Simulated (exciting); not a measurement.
# MgTl (Pm-3m) in exciting: reference runs

How does MgTl come out in PBEsol? The cell is run as given.

Program: exciting sodium. These are calculated values, not measurements. Logs are shortened: lines on timing, memory, paths and dates and some standing lists are left out, and cuts for length are marked.

### 1 The structure

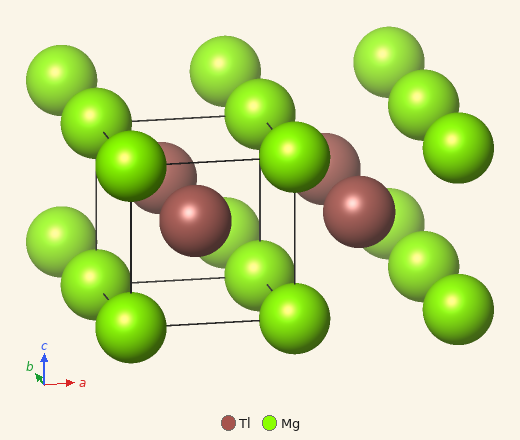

The structure, seen slightly off an axis (thallium brown, magnesium green).

### 2 Single point, PBEsol

Contents of input.xml:

```xml
<input>
  <title>MgTl</title>
  <structure speciespath="./" tshift="false">
    <crystal scale="1">
      <basevect>6.855926380142 0.000000000000 0.000000000000</basevect>
      <basevect>0.000000000000 6.855926380142 0.000000000000</basevect>
      <basevect>0.000000000000 0.000000000000 6.855926380142</basevect>
    </crystal>
    <species speciesfile="Tl.xml" rmt="2.3">
      <atom coord="0.500000000000 0.500000000000 0.500000000000"/>
    </species>
    <species speciesfile="Mg.xml" rmt="2">
      <atom coord="0.000000000000 0.000000000000 0.000000000000"/>
    </species>
  </structure>
  <groundstate do="fromscratch" ngridk="7 7 7" rgkmax="7.8" gmaxvr="14" lmaxapw="10" lmaxmat="10" lmaxvr="8" xctype="GGA_PBE_SOL" stype="Fermi Dirac" swidth="0.00183747" nempty="10" ValenceRelativity="iora*" epsengy="1e-05" epspot="1e-05" maxscl="60" tforce="true" outputlevel="normal"/>
</input>
```

Potentials or basis: all-electron LAPW+lo, shipped species files, valence relativity iora*.

The run is started by

```bash
$ OMP_NUM_THREADS=1 exciting_smp
```

INFO.OUT:

```text
================================================================================
EXCITING SODIUM started
[... 10 lines left out ...]

 Lattice vectors (cartesian) :
      6.8559263801      0.0000000000      0.0000000000
      0.0000000000      6.8559263801      0.0000000000
      0.0000000000      0.0000000000      6.8559263801

 Reciprocal lattice vectors (cartesian) :
      0.9164604400      0.0000000000      0.0000000000
      0.0000000000      0.9164604400      0.0000000000
      0.0000000000      0.0000000000      0.9164604400

 Unit cell volume                           :     322.2540886815
 Brillouin zone volume                      :       0.7697348836

 Species :    1 (Tl)
     parameters loaded from                 :    Tl.xml
     name                                   :    thallium
     nuclear charge                         :     -81.00000000
     electronic charge                      :      81.00000000
     atomic mass                            :  372567.96410000
     muffin-tin radius                      :       2.30000000
     # of radial points in muffin-tin       :     450

     atomic positions (lattice) :
       1 :   0.50000000  0.50000000  0.50000000

 Species :    2 (Mg)
     parameters loaded from                 :    Mg.xml
     name                                   :    magnesium
     nuclear charge                         :     -12.00000000
     electronic charge                      :      12.00000000
     atomic mass                            :   44305.30463000
     muffin-tin radius                      :       2.00000000
     # of radial points in muffin-tin       :     300

     atomic positions (lattice) :
       1 :   0.00000000  0.00000000  0.00000000

 Total number of atoms per unit cell        :       2

 Spin treatment                             :    spin-unpolarised

 Number of Bravais lattice symmetries       :      48
 Number of crystal symmetries               :      48

 k-point grid                               :       7    7    7
 Total number of k-points                   :      20
 k-point set is reduced with crystal symmetries

 R^MT_min * |G+k|_max (rgkmax)              :       7.80000000
 Species with R^MT_min                      :       2 (Mg)
 Maximum |G+k| for APW functions            :       3.90000000
 Maximum |G| for potential and density      :      14.00000000

 G-vector grid sizes                        :      32    32    32
 Total number of G-vectors                  :   14939

 Maximum angular momentum used for
     APW functions                          :      10
     computing H and O matrix elements      :      10
     potential and density                  :       8
     inner part of muffin-tin               :       2

 Total nuclear charge                       :     -93.00000000
 Total electronic charge                    :      93.00000000
 Total core charge                          :      64.00000000
 Total valence charge                       :      29.00000000

 Number of empty states                     :      10
 Total number of valence states             :      25

 Maximum Hamiltonian size                   :     366
 Maximum number of plane-waves              :     341
 Total number of local-orbitals             :      25

 Exchange-correlation type                  :      22
     PBEsol, Phys. Rev. Lett. 100, 136406 (2008)
     Generalised gradient approximation (GGA)

 Smearing scheme                            :    Fermi-Dirac
 Smearing width                             :       0.00183747

 Using multisecant Broyden potential mixing
[... 16 lines left out ...]
+ SCF iteration number :    1                                                  +
++++++++++++++++++++++++++++++++++++++++++++++++++++++++++++++++++++++++++++++++
 Total energy                               :    -20472.57061260
 _______________________________________________________________
 Fermi energy                               :         0.23542179
 Kinetic energy                             :     23712.76520955
 Coulomb energy                             :    -43793.04331778
 Exchange energy                            :      -386.18777457
 Correlation energy                         :        -6.10472981

 DOS at Fermi energy (states/Ha/cell)       :         6.00840839

 Electron charges :
     core                                   :        64.00000000
     core leakage                           :         0.00074243
     valence                                :        29.00000000
     interstitial                           :         4.39206837
     charge in muffin-tin spheres :
                  atom     1    Tl          :        78.35786266
                  atom     2    Mg          :        10.25006897
     total charge in muffin-tins            :        88.60793163
     total charge                           :        93.00000000

++++++++++++++++++++++++++++++++++++++++++++++++++++++++++++++++++++++++++++++++
+ SCF iteration number :    2                                                  +
++++++++++++++++++++++++++++++++++++++++++++++++++++++++++++++++++++++++++++++++
 Total energy                               :    -20478.88504026
 _______________________________________________________________
 Fermi energy                               :         0.23269287
 Kinetic energy                             :     23708.92149970
 Coulomb energy                             :    -43795.41347355
 Exchange energy                            :      -386.28701315
 Correlation energy                         :        -6.10605327

 DOS at Fermi energy (states/Ha/cell)       :         6.22794646

 Electron charges :
     core                                   :        64.00000000
     core leakage                           :         0.00072802
     valence                                :        29.00000000
     interstitial                           :         4.35878862
     charge in muffin-tin spheres :
                  atom     1    Tl          :        78.39015509
                  atom     2    Mg          :        10.25105630
     total charge in muffin-tins            :        88.64121138
     total charge                           :        93.00000000

 RMS change in effective potential (target) :  0.543665      ( 0.100000E-04)
 Absolute change in total energy   (target) :   6.31443      ( 0.100000E-04)
 Charge distance                   (target) :  0.109274E-02  ( 0.100000E-04)
 Abs. change in max-nonIBS-force   (target) :   0.00000      ( 0.500000E-04)

++++++++++++++++++++++++++++++++++++++++++++++++++++++++++++++++++++++++++++++++
+ SCF iteration number :    3                                                  +
++++++++++++++++++++++++++++++++++++++++++++++++++++++++++++++++++++++++++++++++
 Total energy                               :    -20481.47133459
 _______________________________________________________________
 Fermi energy                               :         0.23081272
 Kinetic energy                             :     23707.24554015
 Coulomb energy                             :    -43796.28257820
 Exchange energy                            :      -386.32767836
 Correlation energy                         :        -6.10661819

 DOS at Fermi energy (states/Ha/cell)       :         6.45161051

 Electron charges :
     core                                   :        64.00000000
     core leakage                           :         0.00072153
     valence                                :        29.00000000
     interstitial                           :         4.34432676
     charge in muffin-tin spheres :
                  atom     1    Tl          :        78.40256062
                  atom     2    Mg          :        10.25311262
     total charge in muffin-tins            :        88.65567324
     total charge                           :        93.00000000
[... 512 lines left out ...]
 Electron charges :
     core                                   :        64.00000000
     core leakage                           :         0.00071627
     valence                                :        29.00000000
     interstitial                           :         4.33470480
     charge in muffin-tin spheres :
                  atom     1    Tl          :        78.40647187
                  atom     2    Mg          :        10.25882333
     total charge in muffin-tins            :        88.66529520
     total charge                           :        93.00000000

 RMS change in effective potential (target) :  0.556705E-07  ( 0.100000E-04)
 Absolute change in total energy   (target) :  0.679988E-05  ( 0.100000E-04)
 Charge distance                   (target) :  0.267531E-08  ( 0.100000E-04)
 Abs. change in max-nonIBS-force   (target) :   0.00000      ( 0.500000E-04)

++++++++++++++++++++++++++++++++++++++++++++++++++++++++++++++++++++++++++++++++
+ SCF iteration number :   22                                                  +
++++++++++++++++++++++++++++++++++++++++++++++++++++++++++++++++++++++++++++++++
 Total energy                               :    -20482.98705048
 _______________________________________________________________
 Fermi energy                               :         0.22616784
 Kinetic energy                             :     23705.94741755
 Coulomb energy                             :    -43796.48198824
 Exchange energy                            :      -386.34548668
 Correlation energy                         :        -6.10699311

 DOS at Fermi energy (states/Ha/cell)       :         6.99544508

 Electron charges :
     core                                   :        64.00000000
     core leakage                           :         0.00071627
     valence                                :        29.00000000
     interstitial                           :         4.33470481
     charge in muffin-tin spheres :
                  atom     1    Tl          :        78.40647186
                  atom     2    Mg          :        10.25882334
     total charge in muffin-tins            :        88.66529519
     total charge                           :        93.00000000

 RMS change in effective potential (target) :  0.290126E-07  ( 0.100000E-04)
 Absolute change in total energy   (target) :  0.965509E-06  ( 0.100000E-04)
 Charge distance                   (target) :  0.603825E-09  ( 0.100000E-04)
 Abs. change in max-nonIBS-force   (target) :   0.00000      ( 0.500000E-04)

++++++++++++++++++++++++++++++++++++++++++++++++++++++++++++++++++++++++++++++++
| Convergency criteria checked for the last 2 iterations                       +
| Convergence targets achieved. Performing final SCF iteration                 +
++++++++++++++++++++++++++++++++++++++++++++++++++++++++++++++++++++++++++++++++
 Total energy                               :    -20482.98705083
 _______________________________________________________________
 Fermi energy                               :         0.22616784
 Kinetic energy                             :     23705.94741717
 Coulomb energy                             :    -43796.48198821
 Exchange energy                            :      -386.34548668
 Correlation energy                         :        -6.10699311

 DOS at Fermi energy (states/Ha/cell)       :         6.99544284

 Electron charges :
     core                                   :        64.00000000
     core leakage                           :         0.00071627
     valence                                :        29.00000000
     interstitial                           :         4.33470480
     charge in muffin-tin spheres :
                  atom     1    Tl          :        78.40647187
                  atom     2    Mg          :        10.25882333
     total charge in muffin-tins            :        88.66529520
     total charge                           :        93.00000000

++++++++++++++++++++++++++++++++++++++++++++++++++++++++++++++++++++++++++++++++
+ Self-consistent loop stopped                                                 +
++++++++++++++++++++++++++++++++++++++++++++++++++++++++++++++++++++++++++++++++
 STATE.OUT is written

--------------------------------------------------------------------------------
- Writing atomic positions and forces                                          -
--------------------------------------------------------------------------------

 Atomic positions (lattice) :
 atom     1  Tl  :     0.50000000    0.50000000    0.50000000
 atom     2  Mg  :     0.00000000    0.00000000    0.00000000

 Total atomic forces including IBS (cartesian) :
 atom     1  Tl  :     0.00000000    0.00000000    0.00000000
 atom     2  Mg  :    -0.00000000   -0.00000000   -0.00000000

 Atomic force components including IBS (cartesian) :
 atom     1  Tl  :    -0.00000000   -0.00000000    0.00000000   HF force
                 :     0.00000000    0.00000000    0.00000000   core correction
                 :    -0.00000000    0.00000000    0.00000000   IBS correction
 atom     2  Mg  :     0.00000000    0.00000000    0.00000000   HF force
                 :    -0.00000000    0.00000000   -0.00000000   core correction
                 :     0.00000000    0.00000000    0.00000000   IBS correction

********************************************************************************
* Groundstate module stopped                                                   *
********************************************************************************

--------------------------------------------------------------------------------
- CAUTION! Warnings have been written in file WARNING.OUT !                    -
--------------------------------------------------------------------------------
================================================================================
| EXCITING SODIUM stopped                                                      =
================================================================================
```

Run time: 81 s. Hardware: 1 thread of Arm Neoverse V2, shared host; peak memory 0.14 GiB.

Results:

* Free energy: -557370.4752 eV
* Band gap on the k mesh: none (metal or under the smearing width)
* All electrons inside the program's atomic spheres: Tl 78.41; Mg 10.26 (radii Tl 2.3, Mg 2.0 bohr)

Caveat: the log's total energy holds no entropy term; the free energy is that total less TS from the occupations. Spin-orbit coupling is left out, which matters for the levels of Tl.
